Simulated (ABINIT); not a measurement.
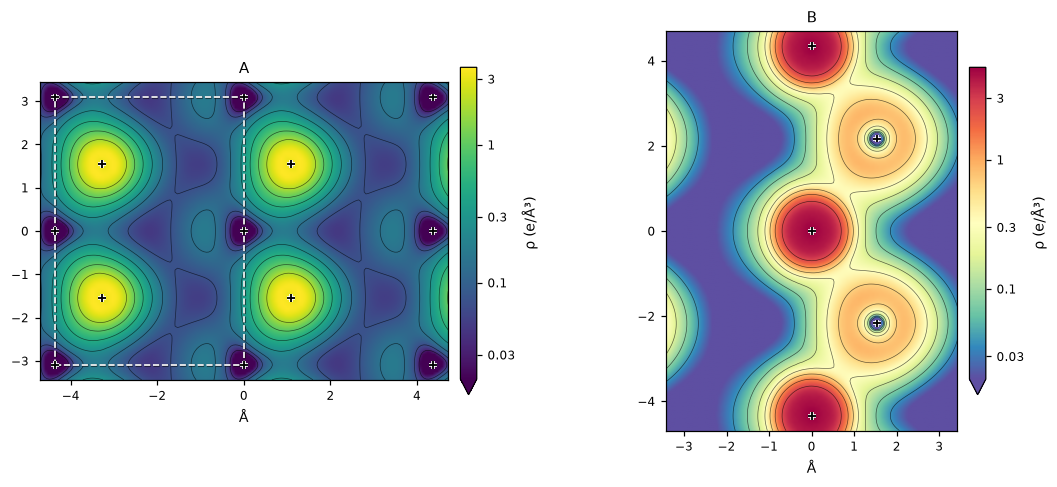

The valence pseudo-density of 2 systems, each on a plane through atoms (crosses mark nuclei in the plane).

Level of theory: Kohn-Sham DFT of a periodic cell, r2SCAN, JTH PAW PBE v2.0 (ABINIT 10.8.3).

System 1: AlN, the (011) plane of the conventional cell. Space group F-43m; a cell that goes back to a database of computed crystals (as listed there, or changed since), not necessarily the ambient phase; computed pressure about 4 GPa in this cell.

System 2: CdSe, the (011) plane of the conventional cell. Space group F-43m; a cell that goes back to a database of computed crystals (as listed there, or changed since), not necessarily the ambient phase.

```
Cd Se
1.0
     6.14054    0.00000    0.00000
     0.00000    0.00000   -6.14054
     0.00000    6.14054    0.00000
Cd Se
4 4
Direct
  0.50000 0.50000 0.00000
  0.00000 0.50000 0.50000
  0.00000 0.00000 0.00000
  0.50000 0.00000 0.50000
  0.25000 0.75000 0.25000
  0.75000 0.75000 0.75000
  0.75000 0.25000 0.25000
  0.25000 0.25000 0.75000
```

Match each panel to its system.

Answer. Panel A is system 1, AlN: the plane holds Al and N. Al–N (1.89 Å): the density is about 0.69 e/Å³ at the midpoint. Panel B is system 2, CdSe: the plane holds Cd and Se. Cd–Se (2.66 Å): ρ is about 0.37 e/Å³ halfway.

Of two timed runs behind this (r2SCAN single point; inputs of 2 atoms), the shorter needed 15 s of wall time and the longer 4.5 min, on one thread of Arm Neoverse V2. Launch command: `abinit run.abi > log 2>&1`. The hosts were shared, so the times are rough.
